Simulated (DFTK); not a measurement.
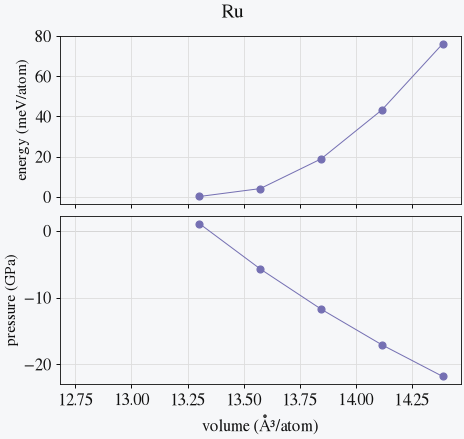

The figure shows the energy and pressure against volume for Ru, space group P6_3/mmc (No. 194).

Cell as given: a = 2.706 Å, b = 2.706 Å, c = 4.282 Å, α = 90.00°, β = 90.00°, γ = 120.00°; 2 atoms.

Computed with DFTK 0.8.2: plane-wave DFT, no spin polarisation; energies at scaled volumes of the given cell, shape and fractions fixed, counted from the fit's minimum, third-order Birch-Murnaghan fit. Level: PBEsol.

```csv
setting,value
k mesh,11×11×6
occupations,Fermi–Dirac
smearing width,0.05 eV
potentials,dojo.nc.sr.pbesol.v0_4_1.standard
wave cutoff,1143 eV
```

The points at volume 12.76 Å³/atom and 13.03 Å³/atom are left out of the plot. What values does the calculation give there?

```csv
volume (Å³/atom),energy (meV/atom),pressure (GPa)
12.76,30.41,17.27
13.03,8.42,8.69
```

Limits of the calculation: the atomic fractions, and in a volume scan the shape, are frozen while scaling, which makes layered, chain and framework solids too stiff.

Cost: the PBEsol equation of state behind this (2 atoms in its input) took 12 min of wall time on one thread of Intel Xeon 6975P-C (Granite Rapids). The command was `julia --threads=1 run.jl`. The host was shared with other jobs.
